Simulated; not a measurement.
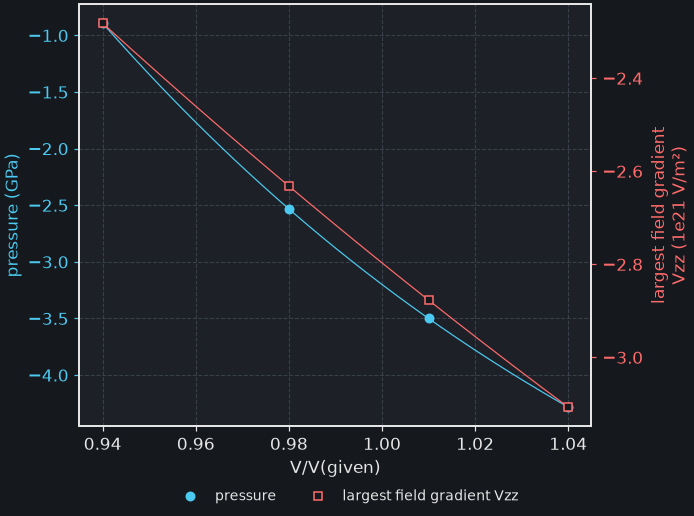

Plotted: pressure and largest field gradient Vzz against V/V(given) for CuI, space group P6_3mc (No. 186).

Cell as given: a = 4.310 Å, b = 4.310 Å, c = 7.090 Å, α = 90.00°, β = 90.00°, γ = 120.00°; 4 atoms.

Calculation: periodic Kohn-Sham DFT of a crystal at fixed atoms, scaled to the stated factor times the given cell; pressure positive in compression. Level: PBEsol.

| setting | value |
| --- | --- |
| method | all-electron PAW |
| relativity | scalar |
| k mesh | 11×11×6 |
| occupations | Fermi–Dirac |
| smearing width | 0.03 eV |
| nucleus | Gaussian |

V(given) is 28.52 Å³/atom.

Tabulate the plotted points.

```json
{"V/V(given)": "0.94", "pressure (GPa)": "-0.893", "largest field gradient Vzz (1e21 V/m²)": "-2.282"}
{"V/V(given)": "0.98", "pressure (GPa)": "-2.533", "largest field gradient Vzz (1e21 V/m²)": "-2.632"}
{"V/V(given)": "1.01", "pressure (GPa)": "-3.500", "largest field gradient Vzz (1e21 V/m²)": "-2.877"}
{"V/V(given)": "1.04", "pressure (GPa)": "-4.283", "largest field gradient Vzz (1e21 V/m²)": "-3.107"}
```

Keep in mind: field gradient without spin-orbit coupling on heavy atoms; no spin-orbit coupling on heavy atoms; the volumes run don't bracket the minimum of the energy, so any equilibrium value is extrapolated; the atomic fractions, and in a volume scan the shape, are frozen while scaling, which makes layered, chain and framework solids too stiff.

Cost: 4 timed runs behind this (inputs of 4 atoms) took 41 to 58 s of wall time each, on one thread of Arm Neoverse V2. Launch command: `dft run input.yaml --threads 1 --pin off --max-ram 6144MiB --backend cpu --events-out ev --progress --plain --runs-dir out`. The hosts were shared, and the program was a development build.
